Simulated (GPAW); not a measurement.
# Pd (P6_3/mmc) in GPAW: a series of runs

The runs below take Pd through single point, relaxation of cell and atoms, with PBE, PBEsol.

Program: GPAW 26.7.0. These are calculated values, not measurements. Logs are shortened: lines on timing, memory, paths and dates and some standing lists are left out, and cuts for length are marked. The log counts tension as positive stress, the text compression.

## (1) The crystal as given

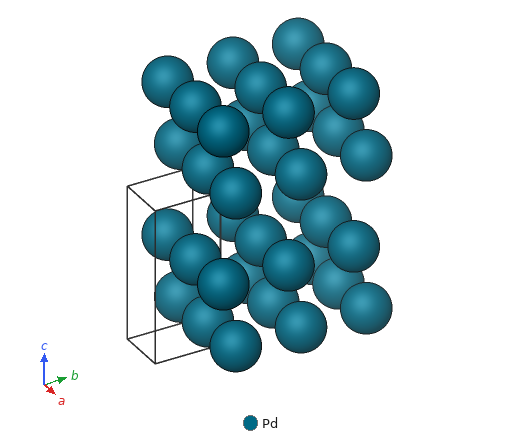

The structure, seen slightly off an axis (palladium blue).

This isn't the form of Pd at room conditions, which is fcc.

## (2) Single point, PBE

Input file run.py:

```python
from ase.dft.bandgap import bandgap
from ase.io import read, write
from ase.units import GPa
from gpaw import GPAW, PW

atoms = read('Pd.xyz')

calc = GPAW(mode=PW(400),
            xc='PBE',
            kpts={'size': (9, 9, 5), 'gamma': True},
            occupations={'name': 'fermi-dirac', 'width': 0.05},
            nbands=29,
            maxiter=120,
            txt='gpaw.txt')
atoms.calc = calc
energy = atoms.get_potential_energy()
forces = atoms.get_forces()
stress = atoms.get_stress()
calc.write('gs.gpw')
write('result.traj', atoms)
print(f'Energy: {energy:.6f} eV')
print('Forces (eV/A):')
print(forces.round(4))
print('Stress (GPa):', (stress / GPa).round(3))
print('Fermi level:', round(calc.get_fermi_level(), 4), 'eV')
print(f'Gap: {bandgap(calc)[0]:.4f} eV, direct: {bandgap(calc, direct=True)[0]:.4f} eV')
```

Input file Pd.xyz:

```xyz
2
Lattice="2.7836650458 0.0000000000 0.0000000000 -1.3918325229 2.4107246453 0.0000000000 0.0000000000 0.0000000000 4.6288930000" Properties=species:S:1:pos:R:3 pbc="T T T"
Pd    -0.0000000001      1.6071497636      1.1572232500
Pd     1.3918325230      0.8035748817      3.4716697500
```

Potentials or basis: GPAW PAW data sets (gpaw-data 1.2.1), pw.

Run with:

```bash
> OMP_NUM_THREADS=1 python run.py
```

gpaw.txt:

```text
__  _  _
 | _ |_)|_||  |
 |__||  | ||/\| - 26.7.0

Input parameters:
  mode=PW(ecut=400.0),
  kpts=MonkhorstPack(size=(9, 9, 5), gamma=True),
  maxiter=120,
  nbands=29,
  occupations=Occupations(name='fermi-dirac', width=0.05),
  xc=XC(name='PBE')

Diagonalizing LCAO Hamiltonian
Converting LCAO to pw mode

          Pd

        Pd

Atoms  # Å, Bohr magnetons
|   | symbol |         x |        y |        z |    initial magnetic moments |
|---|--------|-----------|----------|----------|-----------------------------|
| 0 |     Pd | -0.000000 | 1.607150 | 1.157223 | ( 0.0000,  0.0000,  0.0000) |
| 1 |     Pd |  1.391833 | 0.803575 | 3.471670 | ( 0.0000,  0.0000,  0.0000) |

Unit cell  # Å
| periodic |         x |        y |        z |  lengths |     angles |
|----------|-----------|----------|----------|----------|------------|
|      yes |  2.783665 | 0.000000 | 0.000000 | 2.783665 |  90.000000 |
|      yes | -1.391833 | 2.410725 | 0.000000 | 2.783665 |  90.000000 |
|      yes |  0.000000 | 0.000000 | 4.628893 | 4.628893 | 120.000000 |

Number of symmetries: 12
Symmetry operations  # r_c * U_cc + t_c -> r_c
|    | kind |            matrix            |
|----|------|------------------------------|
|  0 |  σ   |  1, 1, 0,  0,-1, 0,  0, 0, 1 |
|  1 |  S6  |  1, 1, 0, -1, 0, 0,  0, 0,-1 |
|  2 |  E   |  1, 0, 0,  0, 1, 0,  0, 0, 1 |
|  3 |  C2  |  1, 0, 0, -1,-1, 0,  0, 0,-1 |
|  4 |  C2  |  0, 1, 0,  1, 0, 0,  0, 0,-1 |
|  5 |  C3  |  0, 1, 0, -1,-1, 0,  0, 0, 1 |
|  6 |  S6  |  0,-1, 0,  1, 1, 0,  0, 0,-1 |
|  7 |  σ   |  0,-1, 0, -1, 0, 0,  0, 0, 1 |
|  8 |  σ   | -1, 0, 0,  1, 1, 0,  0, 0, 1 |
|  9 |  i   | -1, 0, 0,  0,-1, 0,  0, 0,-1 |
| 10 |  C3  | -1,-1, 0,  1, 0, 0,  0, 0, 1 |
| 11 |  C2  | -1,-1, 0,  0, 1, 0,  0, 0,-1 |

BZ-sampling:
  Number of BZ points: 405
  Number of IBZ points: 50

  Monkhorst-Pack size: [9, 9, 5]
  Monkhorst-Pack shift: [0, 0, 0]

K-points  # in reciprocal-cell coordinates
|     |                                coordinates |     weight |
|-----|--------------------------------------------|------------|
|   0 | (  0.00000000,   0.00000000,   0.00000000) | 0.00246914 |
|   1 | (  0.00000000,   0.00000000,   0.20000000) | 0.00493827 |
|   2 | (  0.00000000,   0.00000000,   0.40000000) | 0.00493827 |
|   3 | (  0.11111111,   0.00000000,  -0.40000000) | 0.01481481 |
|   4 | (  0.11111111,   0.00000000,  -0.20000000) | 0.01481481 |
|   5 | (  0.11111111,   0.00000000,   0.00000000) | 0.01481481 |
|   6 | (  0.11111111,   0.00000000,   0.20000000) | 0.01481481 |
|   7 | (  0.11111111,   0.00000000,   0.40000000) | 0.01481481 |
|   8 | (  0.22222222,  -0.11111111,   0.00000000) | 0.01481481 |
|   9 | (  0.22222222,  -0.11111111,   0.20000000) | 0.02962963 |
| ... |                                            |            |
|  49 | (  0.44444444,   0.44444444,   0.40000000) | 0.02962963 |

Plane wave coefficients: 575
Cutoff: 400.0 eV

Spin-components: 1 (collinear spins)
Bands:           29
Projectors:      12
Spin-degeneracy: 2
Datatype:        complex128

Parallelization:
  kpt:    1
  domain: 1
  band:   1

Density:
  Valence electrons: 32.0
  Components: 1
  Grid points: [14 14 24]
  Charge: 0.0  # |e|

Potential:
  Grid points: [14 14 24]

species:
  Pd:
    name:    Palladium
    Z:       46.0
    valence: 16
    core:    30
    charge:  0.0  # [|e|]
    compensation charges:
      type: gauss
      rc: 0.38  # [Å]
      lmax: 2
    cutoffs:
      filter: 2.38  # [Å]
      core: 2.28  # [Å]
    projectors
    | kind |    occ | energy [eV] | rcut [Å] |
    |------|--------|-------------|----------|
    |   5s |  0.000 |      -3.315 |    1.228 |
    |   4p |  6.000 |     -51.209 |    1.360 |
    |   5p |  0.000 |      -0.314 |    1.360 |
    |   4d | 10.000 |      -4.047 |    1.228 |
    |    s |        |      23.896 |    1.228 |
    |    d |        |      23.165 |    1.228 |

    Using partial waves for Pd as LCAO basis

Reference energy: -274454.981436  # eV

eigensolver:
  PPCG
  Converge bands: occupied
  niter=2

density mixing:
  MSR1-Mixer
  Pratt-step length: 0.05
  Maximum mixing coefficient: 0.75
  Old densities: 10
  SVD Regularization: 0.005
  Good broyden scale: 1.0
  Trust region scale: 1.0
  Backstep threshold: 4.0
  History deletion threshold: 6.0
  Fourier metric: weight=20.0, sigma=0.015

occupation numbers:
  Fermi-Dirac:
    width: 0.0500  # eV

poisson solver:
  ecut: 3200.0  # eV

xc functional:
  name: PBE with 2 nearest neighbor stencil

convergence criteria:
- Maximum [total energy] change in last 3 cyles: 0.0005 eV / valence electron
- Maximum integral of absolute [dens]ity change: 0.0001 electrons / valence electron
- Maximum integral of absolute [eigenst]ate change: 4e-08 eV^2 / valence electron
maximum number of iterations: 120

SCF iterations
|iter     | |      energy | eigst |  dens |
|---------|-|-------------|-------|-------|
|iter:   1| |   -9.604367 | -0.17 |       |
|iter:   2| |   -9.101420 | -2.44 | -0.97 |
|iter:   3| |   -7.625380 | -1.26 | -1.03 |
|iter:   4| |   -7.607812 | -3.33 | -2.00 |
|iter:   5| |   -7.602035 | -3.57 | -2.15 |
|iter:   6| |   -7.602027c| -6.02 | -3.55 |
|iter:   7| |   -7.602028c| -7.33 | -4.11c|
|iter:   8| |   -7.602028c| -7.86c| -4.91c|

Converged in 8 steps
Energy contributions relative to reference atoms: (reference = -274454.981436)

Energy contributions:
  Kinetic:          -7.716765
  Coulomb:          -2.027992
  Zero:             -0.233625
  External:          0.000000
  Xc:                2.402507
  Entropy:          -0.052306
  Spinorbit:         0.000000
  ----------------------------
  Free energy:      -7.628181
  Extrapolated:     -7.602028

dipole moment: (-0.000000, -0.000001, -0.000001)  # |e|*Ang

Fermi level: 8.677
Eigenvalues  # (at kpt = [0.000, 0.000, 0.000])
| band index |      eig [eV] | occ [0-2] |
|------------|---------------|-----------|
|          0 |       -41.161 |     2.000 |
|        ... |               |           |
|          9 |         6.147 |     2.000 |
|         10 |         6.147 |     2.000 |
|         11 |         6.473 |     2.000 |
|         12 |         6.473 |     2.000 |
|         13 |         7.114 |     2.000 |
|         14 |         7.114 |     2.000 |
|         15 |         8.449 |     1.980 |
|         16 |         8.449 |     1.980 |
|         17 |         9.627 |     0.000 |
|         18 |        15.334 |     0.000 |
|         19 |        25.920 |     0.000 |
|         20 |        27.615 |     0.000 |
|         21 |        28.365 |     0.000 |
|         22 |        31.234 |     0.000 |
|         23 |        31.234 |     0.000 |
|         24 |        33.055 |     0.000 |
|        ... |               |           |
|         28 |        34.377 |     0.000 |

No gap
No difference between direct/indirect transitions

Forces  # eV/Ang
|       x |       y |        z |
|---------|---------|----------|
| 0.00000 | 0.00000 |  0.00030 |  # Pd   0
| 0.00000 | 0.00000 | -0.00030 |  # Pd   1

Stress tensor  # eV/Ang^3
|        x |        y |        z |
|----------|----------|----------|
| 0.026114 | 0.000000 | 0.000000 |
| 0.000000 | 0.026114 | 0.000000 |
| 0.000000 | 0.000000 | 0.021643 |

# Writing to gs.gpw (mode='')
```

Wall time 16 s (1 thread of Arm Neoverse V1, shared host); peak memory 0.14 GiB.

The run converged, but some of its settings lie outside the range that counts as converged, so its numbers aren't taken as properties of the crystal.

What came out:

```
Free energy            : -7.6282 eV
Pressure               : -3.9 GPa
Band gap on the k mesh : none (metal or under the smearing width)
```

Caveat: the cutoff is short for stress and forces, so pressures can be off by a GPa or more.

## (3) Single point, PBE

run.py: that of step 2 with these lines changed.

```diff
@@ -1,3 +1,4 @@
+from ase import Atoms
 from ase.dft.bandgap import bandgap
-from ase.io import read, write
+from ase.io import write
 from ase.units import GPa
@@ -5,5 +6,11 @@
 
-atoms = read('Pd.xyz')
+atoms = Atoms(['Pd', 'Pd'],
+              cell=[[2.7836650458, 0.0, 0.0],
+                    [-1.3918325229, 2.4107246453, 0.0],
+                    [0.0, 0.0, 4.628893]],
+              scaled_positions=[[0.3333333333, 0.6666666667, 0.25],
+                                [0.6666666667, 0.3333333333, 0.75]],
+              pbc=True)
 
-calc = GPAW(mode=PW(400),
+calc = GPAW(mode=PW(500),
             xc='PBE',
```

Potentials or basis: GPAW PAW data sets (gpaw-data 1.2.1), pw.

Run with:

```bash
> OMP_NUM_THREADS=1 python run.py
```

gpaw.txt:

```text
__  _  _
 | _ |_)|_||  |
 |__||  | ||/\| - 26.7.0

Input parameters:
  mode=PW(ecut=500.0),
  kpts=MonkhorstPack(size=(9, 9, 5), gamma=True),
  maxiter=120,
  nbands=29,
  occupations=Occupations(name='fermi-dirac', width=0.05),
  xc=XC(name='PBE')

Diagonalizing LCAO Hamiltonian
Converting LCAO to pw mode

          Pd

        Pd

Atoms  # Å, Bohr magnetons
|   | symbol |         x |        y |        z |    initial magnetic moments |
|---|--------|-----------|----------|----------|-----------------------------|
| 0 |     Pd | -0.000000 | 1.607150 | 1.157223 | ( 0.0000,  0.0000,  0.0000) |
| 1 |     Pd |  1.391833 | 0.803575 | 3.471670 | ( 0.0000,  0.0000,  0.0000) |

Unit cell  # Å
| periodic |         x |        y |        z |  lengths |     angles |
|----------|-----------|----------|----------|----------|------------|
|      yes |  2.783665 | 0.000000 | 0.000000 | 2.783665 |  90.000000 |
|      yes | -1.391833 | 2.410725 | 0.000000 | 2.783665 |  90.000000 |
|      yes |  0.000000 | 0.000000 | 4.628893 | 4.628893 | 120.000000 |

Number of symmetries: 12
Symmetry operations  # r_c * U_cc + t_c -> r_c
|    | kind |            matrix            |
|----|------|------------------------------|
|  0 |  σ   |  1, 1, 0,  0,-1, 0,  0, 0, 1 |
|  1 |  S6  |  1, 1, 0, -1, 0, 0,  0, 0,-1 |
|  2 |  E   |  1, 0, 0,  0, 1, 0,  0, 0, 1 |
|  3 |  C2  |  1, 0, 0, -1,-1, 0,  0, 0,-1 |
|  4 |  C2  |  0, 1, 0,  1, 0, 0,  0, 0,-1 |
|  5 |  C3  |  0, 1, 0, -1,-1, 0,  0, 0, 1 |
|  6 |  S6  |  0,-1, 0,  1, 1, 0,  0, 0,-1 |
|  7 |  σ   |  0,-1, 0, -1, 0, 0,  0, 0, 1 |
|  8 |  σ   | -1, 0, 0,  1, 1, 0,  0, 0, 1 |
|  9 |  i   | -1, 0, 0,  0,-1, 0,  0, 0,-1 |
| 10 |  C3  | -1,-1, 0,  1, 0, 0,  0, 0, 1 |
| 11 |  C2  | -1,-1, 0,  0, 1, 0,  0, 0,-1 |

BZ-sampling:
  Number of BZ points: 405
  Number of IBZ points: 50

  Monkhorst-Pack size: [9, 9, 5]
  Monkhorst-Pack shift: [0, 0, 0]

K-points  # in reciprocal-cell coordinates
|     |                                coordinates |     weight |
|-----|--------------------------------------------|------------|
|   0 | (  0.00000000,   0.00000000,   0.00000000) | 0.00246914 |
|   1 | (  0.00000000,   0.00000000,   0.20000000) | 0.00493827 |
|   2 | (  0.00000000,   0.00000000,   0.40000000) | 0.00493827 |
|   3 | (  0.11111111,   0.00000000,  -0.40000000) | 0.01481481 |
|   4 | (  0.11111111,   0.00000000,  -0.20000000) | 0.01481481 |
|   5 | (  0.11111111,   0.00000000,   0.00000000) | 0.01481481 |
|   6 | (  0.11111111,   0.00000000,   0.20000000) | 0.01481481 |
|   7 | (  0.11111111,   0.00000000,   0.40000000) | 0.01481481 |
|   8 | (  0.22222222,  -0.11111111,   0.00000000) | 0.01481481 |
|   9 | (  0.22222222,  -0.11111111,   0.20000000) | 0.02962963 |
| ... |                                            |            |
|  49 | (  0.44444444,   0.44444444,   0.40000000) | 0.02962963 |

Plane wave coefficients: 802
Cutoff: 500.0 eV

Spin-components: 1 (collinear spins)
Bands:           29
Projectors:      12
Spin-degeneracy: 2
Datatype:        complex128

Parallelization:
  kpt:    1
  domain: 1
  band:   1

Density:
  Valence electrons: 32.0
  Components: 1
  Grid points: [15 15 24]
  Charge: 0.0  # |e|

Potential:
  Grid points: [15 15 24]

species:
  Pd:
    name:    Palladium
    Z:       46.0
    valence: 16
    core:    30
    charge:  0.0  # [|e|]
    compensation charges:
      type: gauss
      rc: 0.38  # [Å]
      lmax: 2
    cutoffs:
      filter: 2.38  # [Å]
      core: 2.28  # [Å]
    projectors
    | kind |    occ | energy [eV] | rcut [Å] |
    |------|--------|-------------|----------|
    |   5s |  0.000 |      -3.315 |    1.228 |
    |   4p |  6.000 |     -51.209 |    1.360 |
    |   5p |  0.000 |      -0.314 |    1.360 |
    |   4d | 10.000 |      -4.047 |    1.228 |
    |    s |        |      23.896 |    1.228 |
    |    d |        |      23.165 |    1.228 |

    Using partial waves for Pd as LCAO basis

Reference energy: -274454.981436  # eV

eigensolver:
  PPCG
  Converge bands: occupied
  niter=2

density mixing:
  MSR1-Mixer
  Pratt-step length: 0.05
  Maximum mixing coefficient: 0.75
  Old densities: 10
  SVD Regularization: 0.005
  Good broyden scale: 1.0
  Trust region scale: 1.0
  Backstep threshold: 4.0
  History deletion threshold: 6.0
  Fourier metric: weight=20.0, sigma=0.015

occupation numbers:
  Fermi-Dirac:
    width: 0.0500  # eV

poisson solver:
  ecut: 4000.0  # eV

xc functional:
  name: PBE with 2 nearest neighbor stencil

convergence criteria:
- Maximum [total energy] change in last 3 cyles: 0.0005 eV / valence electron
- Maximum integral of absolute [dens]ity change: 0.0001 electrons / valence electron
- Maximum integral of absolute [eigenst]ate change: 4e-08 eV^2 / valence electron
maximum number of iterations: 120

SCF iterations
|iter     | |      energy | eigst |  dens |
|---------|-|-------------|-------|-------|
|iter:   1| |   -9.665321 | -0.05 |       |
|iter:   2| |   -9.164496 | -2.39 | -0.97 |
|iter:   3| |   -7.698529 | -1.22 | -1.03 |
|iter:   4| |   -7.682551 | -3.14 | -2.00 |
|iter:   5| |   -7.677453 | -3.36 | -2.15 |
|iter:   6| |   -7.677447c| -5.80 | -3.52 |
|iter:   7| |   -7.677448c| -7.08 | -4.05c|
|iter:   8| |   -7.677448c| -7.63c| -4.77c|

Converged in 8 steps
Energy contributions relative to reference atoms: (reference = -274454.981436)

Energy contributions:
  Kinetic:          -8.443715
  Coulomb:          -1.301265
  Zero:             -0.313597
  External:          0.000000
  Xc:                2.407303
  Entropy:          -0.052349
  Spinorbit:         0.000000
  ----------------------------
  Free energy:      -7.703623
  Extrapolated:     -7.677448

dipole moment: (-0.000000, -0.000001, -0.000001)  # |e|*Ang

Fermi level: 8.671
Eigenvalues  # (at kpt = [0.000, 0.000, 0.000])
| band index |      eig [eV] | occ [0-2] |
|------------|---------------|-----------|
|          0 |       -41.161 |     2.000 |
|        ... |               |           |
|          9 |         6.144 |     2.000 |
|         10 |         6.144 |     2.000 |
|         11 |         6.471 |     2.000 |
|         12 |         6.471 |     2.000 |
|         13 |         7.111 |     2.000 |
|         14 |         7.111 |     2.000 |
[... 8 lines left out ...]
|         23 |        31.224 |     0.000 |
|         24 |        33.051 |     0.000 |
|        ... |               |           |
|         28 |        34.372 |     0.000 |

No gap
No difference between direct/indirect transitions

Forces  # eV/Ang
|        x |        y |        z |
|----------|----------|----------|
| -0.00000 |  0.00000 | -0.00097 |  # Pd   0
|  0.00000 | -0.00000 |  0.00097 |  # Pd   1

Stress tensor  # eV/Ang^3
|         x |        y |        z |
|-----------|----------|----------|
|  0.011782 | 0.000000 | 0.000000 |
| -0.000000 | 0.011782 | 0.000000 |
|  0.000000 | 0.000000 | 0.007583 |

# Writing to gs.gpw (mode='')
```

It took 14 s on 1 thread of Arm Neoverse V2, shared host; peak memory 0.17 GiB.

Results:

| Quantity | Value |
| --- | --- |
| Free energy | -7.7036 eV |
| Pressure | -1.7 GPa |
| Band gap on the k mesh | none (metal or under the smearing width) |

Levels at points of the mesh, in eV from the Fermi level:
```
           k point  band 13  band 14  band 15  band 16  band 17  band 18  band 19  band 20
(0.00, 0.00, 0.00)    -2.20    -1.56    -1.56    -0.23    -0.23     0.95     6.66    17.25
```

Caveat: the cutoff is short for stress and forces, so pressures can be off by a GPa or more.

## (4) Relaxation of cell and atoms, PBEsol

Input file run.py:

```python
from ase import Atoms
from ase.filters import FrechetCellFilter
from ase.io import write
from ase.optimize import BFGS
from gpaw import GPAW, PW, setup_paths

setup_paths.insert(0, '.')

atoms = Atoms(['Pd', 'Pd'],
              cell=[[2.7836650458, 0.0, 0.0],
                    [-1.3918325229, 2.4107246453, 0.0],
                    [0.0, 0.0, 4.628893]],
              scaled_positions=[[0.3333333333, 0.6666666667, 0.25],
                                [0.6666666667, 0.3333333333, 0.75]],
              pbc=True)

calc = GPAW(mode=PW(600),
            xc='PBEsol',
            kpts={'size': (8, 8, 4), 'gamma': True},
            occupations={'name': 'fermi-dirac', 'width': 0.05},
            nbands=29,
            convergence={'density': 1e-05, 'forces': 0.0001},
            maxiter=150,
            txt='gpaw.txt')
atoms.calc = calc
opt = BFGS(FrechetCellFilter(atoms), trajectory='relax.traj', logfile='-')
done = opt.run(fmax=0.02, steps=60)
calc.write('gs.gpw')
write('result.traj', atoms)
print('Converged:', done)
print('Cell:', atoms.cell.cellpar().round(4))
print('Volume:', round(atoms.get_volume(), 4))
print(atoms.get_scaled_positions().round(5))
```

Potentials or basis: PAW data sets generated in the run's folder for this functional, pw.

Run with:

```bash
> gpaw-setup -f PBEsol Pd
> OMP_NUM_THREADS=1 python run.py
```

Wall time 69 s (1 thread of Arm Neoverse V1, shared host); peak memory 0.22 GiB.

It converged, with:

```
Free energy                            : -9.1061 eV
Relaxed volume                         : 14.67 Å³/atom
Relaxed cell                           : a = 2.730 Å, b = 2.730 Å, c = 4.546 Å, α = 90.00°, β = 90.00°, γ = 120.00°
Space group after relaxing (to 0.05 Å) : P6_3/mmc (No. 194)
Energy gained by relaxing              : 29.4 meV/atom
Ionic steps                            : 4
Pressure after relaxing                : -0.1 GPa
Band gap on the k mesh                 : none (metal or under the smearing width)
```

Stress tensor (GPa, compression positive):
```
-0.13  0.00  0.00
 0.00 -0.13  0.00
 0.00  0.00  0.11
```

The path:
| step | energy change (eV) | largest force (eV/Å) | pressure (GPa) | volume (Å³) |
| --- | --- | --- | --- | --- |
| 1 | 0.0000 | 0.0000 | -9.86 | 31.06 |
| 2 | -0.0334 | 0.0000 | -6.73 | 30.43 |
| 3 | -0.0585 | 0.0000 | 0.86 | 29.20 |
| 4 | -0.0587 | 0.0000 | -0.05 | 29.33 |

Final structure:
```xyz
2
Lattice="2.7297 0.0000 0.0000 -1.3648 2.3639 0.0000 0.0000 0.0000 4.5457" Properties=species:S:1:pos:R:3 pbc="T T T"
Pd    0.0000    1.5760    1.1364
Pd    1.3648    0.7880    3.4093
```

Levels at points of the mesh, in eV from the Fermi level:
```
           k point  band 12  band 13  band 14  band 15  band 16  band 17  band 18  band 19  band 20  band 21
(0.00, 0.00, 0.00)    -2.45    -2.45    -1.72    -1.72    -0.25    -0.25     0.70     7.00    17.28    19.01
(0.00, 0.00, 0.50)    -2.85    -2.85    -2.85    -0.73    -0.73    -0.73    -0.73    14.19    14.19    17.91
(0.50, 0.50, 0.00)    -2.21    -1.86     0.00     0.03     0.20     2.55     4.54     9.73    10.03    13.16
(0.50, 0.50, 0.50)    -1.59    -0.51    -0.51     0.12     0.12     2.54     2.54     8.28     8.28    16.61
```

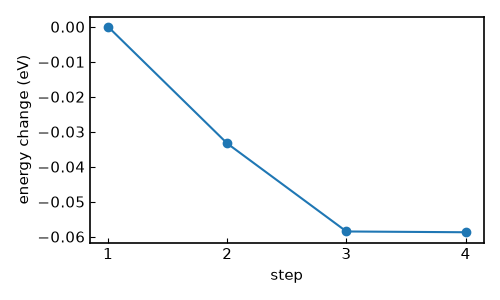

Energy along the run.

Caveat: later steps reuse the first step's grids.
